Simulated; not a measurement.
System: CuO, space group Cccm (No. 66).

Structure:
```yaml
crystal:
  lattice:
    - [2.04253, -2.05036, 0.00000]
    - [2.04253, 2.05036, 0.00000]
    - [0.00000, 0.00000, 5.09226]
  atoms:
    - { symbol: Cu, position: [0.00000, 0.50000, 0.00000] }
    - { symbol: Cu, position: [0.50000, 0.00000, 0.50000] }
    - { symbol: O, position: [0.50000, 0.50000, 0.25000] }
    - { symbol: O, position: [0.50000, 0.50000, 0.75000] }
```

Calculation: one atom of a crystal moved along a line, all else fixed, by plane-wave density functional theory with PAW datasets, free energies less that of the undisturbed cell; scalar-relativistic. Level: PBEsol, no spin polarisation.

- wave cutoff: 420 eV
- k mesh: 16×16×10
- occupations: Gaussian
- smearing width: 0.15 eV
- k shift: (0, 0, 0) (mesh steps)
- start: relaxed
- moved atom: 1
- direction: (0, 1, 0) (Cartesian unit vector)

Describe the result: the energy change and force along the direction (sum over moved atoms) against displacement. The displacement takes the values −0.2000, −0.0667, 0.0000, 0.1333 Å.

The energy rises on both sides of the starting structure, which is therefore the lowest of these points. The energy change is 0.2026 eV/cell at displacement −0.2000 Å and 0.0916 eV/cell at 0.1333 Å; the lowest computed point is at displacement 0.0000 Å (0.0000 eV/cell), and no other minimum shows. The force along the direction (sum over moved atoms) falls from 1.96 eV/Å at displacement −0.2000 Å to −1.36 eV/Å at 0.1333 Å, and changes sign near 0.00 Å.

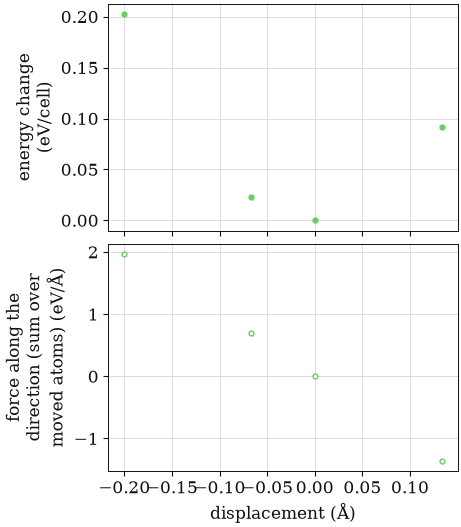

Limits of the calculation: no spin polarisation, a magnetic state may lie lower.

Run times: 4 of the runs behind this (PBEsol single point; inputs of 4 atoms) took 29 to 71 s of wall time each, on one thread of Arm Neoverse V2. Launch command: `dft run input.yaml --threads 1 --pin off --max-ram 2560MiB --backend cpu --events-out ev --progress --plain --runs-dir out`. The hosts were shared, and the program was a development build.
